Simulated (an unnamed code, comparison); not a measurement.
System: NaCl (B1 rocksalt), space group Fm-3m (No. 225).

The given structure:
```yaml
crystal:
  lattice:
    - [0.00000, 2.81000, 2.81000]
    - [2.81000, 0.00000, 2.81000]
    - [2.81000, 2.81000, 0.00000]
  atoms:
    - { symbol: Na, position: [0.00000, 0.00000, 0.00000] }
    - { symbol: Cl, position: [0.50000, 0.50000, 0.50000] }
```

Computed with the unnamed code: density functional and related methods for the ideal system with static nuclei, beside a published experiment.

| setting | value |
| --- | --- |
| measurement temperature | 300 K |

The measurement: earlier experiment.

Settings: LDA: 420 eV, k mesh 8×8×8, own relaxed cell; PBE: 420 eV, k mesh 8×8×8, own relaxed cell; PBEsol: 420 eV, k mesh 8×8×8, own relaxed cell; r2SCAN: 500 eV, k mesh 8×8×8, own relaxed cell.

Where a cell is printed it is the start; the values come from the cell relaxed at the level named.

Describe the result: the elastic constant C44 by several levels of theory beside the measured value. The cases: LDA; PBE; PBEsol; r2SCAN.

The measured value is 12.8 ± 0.1 GPa. Nearest: LDA. From nearest to farthest: LDA 12.91 (+0.9 %); PBE 12.37 (−3.4 %); PBEsol 12.04 (−5.9 %); r2SCAN 13.65 (+6.6 %) (values in GPa). The measurement lies within the span of the levels.

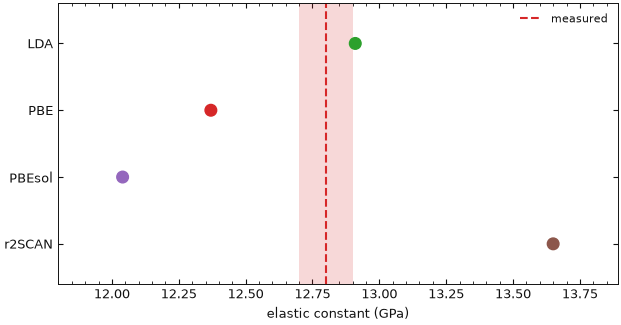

The band shows the stated uncertainty of the measurement.

Caveats: measured value quoted from an earlier experiment; about the measurement: Literature value at room temperature; about the measurement and the calculation: same elastic constant; room-temperature measurement against static calculation; runs made as convergence tests (coarser mesh, lower cutoff, thinner slab) are left out here.

Notes kept with the whole set of runs made for this paper; some concern runs or levels that aren't shown here:
- Warning in the output of PBE, cutoff lowered to 240 eV elastic on 8×8×8: Warning: basis.ecutwfc = 240 eV is below the records' recommended 420 eV, and the density's cutoff is lower with it unless basis.ecutrho_ratio is high enough to keep the records' density cutoff: compare with a run at a higher cutoff
- The PBE, cutoff lowered to 240 eV energy-volume fit is poor and is not used.
- The levels marked 'coarse k mesh' or 'cutoff lowered' are unconverged on purpose, to show what the saving costs.
- The runs used are flagged as follows: the cutoff lies below the one recommended for the datasets (PBE, cutoff lowered to 240 eV elastic on 8×8×8).
- A check of the database entry that serves as start cell says: an axis about 0.4 % short against later determinations. It is no reference to that extent; relaxed levels don't depend on it.
- Finished on this crystal but giving none of the quantities compared: G0W0 on PBE, dielectric-dependent PBE0, r2SCANh, LC-wPBE.

Run times: 14 of the runs behind this (unnamed code; inputs of 2 atoms) took 1.2 to 16 s of wall time each (median 3.9 s), on 1 to 4 threads of various Arm Neoverse and Intel Xeon processors. Of these: PBE cell relaxation (3 runs), 1.2 to 5 s each on one thread; PBE+D3(BJ) cell relaxation, 2.8 s on one thread; PBEsol cell relaxation, 3.1 s on one thread; r2SCAN cell relaxation, 4 s on one thread; LDA elastic-constant run, 8.4 s on one thread; r2SCAN elastic-constant run, 16 s on one thread. Launch command of the longest: `dft run input.yaml --threads 1 --pin off --max-ram 2560MiB --backend cpu --events-out ev --progress --plain --runs-dir out`. The times give a sense of scale, and aren't a controlled comparison. The hosts were shared, so the times are rough. The unnamed code was a development build.
